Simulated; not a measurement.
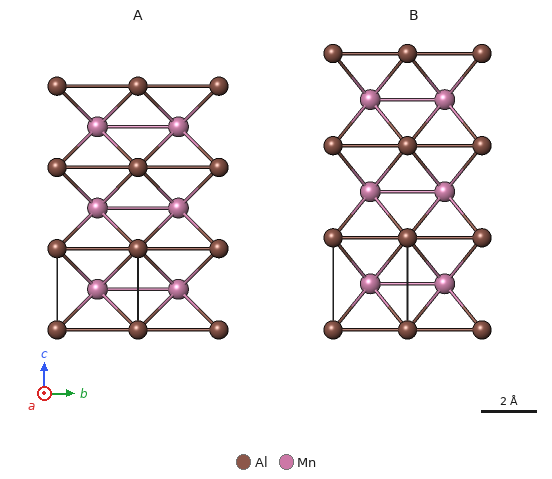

Two geometries of a crystal of MnAl (a generated structure, set up in P4/mmm) (coarse preliminary run), drawn at one scale. One is the start of a relaxation, the other its converged end. Style: ball-and-stick. Shown: the cell of the calculation, repeated 1 × 2 × 3 with one cell outlined, along the a axis.

All numbers below come from DFT PBEsol, scalar-relativistic, plane waves, PAW. Set-up: plane-wave cutoff 420 eV; k-point mesh 6 × 6 × 6; occupations gaussian; smearing width 0.1 eV; collinear spin; cell and atoms relaxed; force threshold 0.05 eV/Å; at most 60 steps.

Which geometry has the lower energy?

Structure B is the relaxed one. Case: Ni → Mn on all its sites, cell and atoms relaxed. No atom moves by more than 0.005 Å relative to the cell. Cell: a = b 2.974 → 2.736 Å (−8.0 %), c 2.986 → 3.385 Å (+13.4 %). Volume −4.0 %. Near-neighbour distances that change, for instance: Al–Al 2.974 → 2.736 Å, Mn–Mn 2.974 → 2.736 Å, Al–Mn 2.579 → 2.571 Å. The space group stays P4/mmm (No. 123). Over 14 accepted moves (16 points after the start) the energy falls by 63.7 meV per atom. All forces vanish by symmetry, so only the cell relaxes. Pressure: −9.78 GPa at the start and 0.07 GPa at the end. At 2 points the geometry stayed and the basis and grid were re-selected for the new cell (energy shift of 1.8 meV per atom at most each time).

Cost: the PBEsol cell relaxation behind this (2 atoms in its input) needed 59 s (wall time) on one thread (processor not recorded). The program was a development build.
